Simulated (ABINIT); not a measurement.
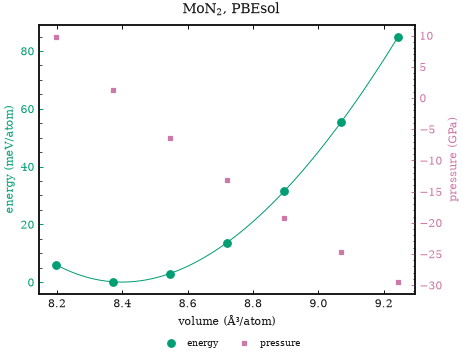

The figure shows the energy and pressure against volume for MoN₂, space group P4/mbm (No. 127).

Cell as given: a = 4.348 Å, b = 4.348 Å, c = 2.767 Å, α = 90.00°, β = 90.00°, γ = 90.00°; 6 atoms.

How it was computed, with ABINIT 10.8.3: plane-wave DFT, no spin polarisation; energies at scaled volumes of the given cell, shape and fractions fixed, counted from the fit's minimum, third-order Birch-Murnaghan fit. Level: PBEsol.

k mesh 6×6×10; occupations Fermi–Dirac; smearing width 0.05 eV; potentials PseudoDojo NC SR PBEsol v0.4.1 standard; wave cutoff 1143 eV.

Give the values behind the plot as a table.

```csv
volume (Å³/atom),energy (meV/atom),pressure (GPa)
8.1969,6.03,9.77
8.3713,0.11,1.24
8.5457,2.97,-6.39
8.7201,13.68,-13.19
8.8945,31.39,-19.26
9.0689,55.34,-24.67
9.2433,84.86,-29.50
```

Caveats: pressures at fixed basis lie under the slope of the energies; the atomic fractions, and in a volume scan the shape, are frozen while scaling, which makes layered, chain and framework solids too stiff.

Cost: the PBEsol equation of state behind this (6 atoms in its input) took 10 min (wall time) on 4 MPI ranks of Arm Neoverse V1. Launch command: `mpirun --bind-to none -np 4 abinit run.abi > log 2>&1`. The host was shared with other jobs.
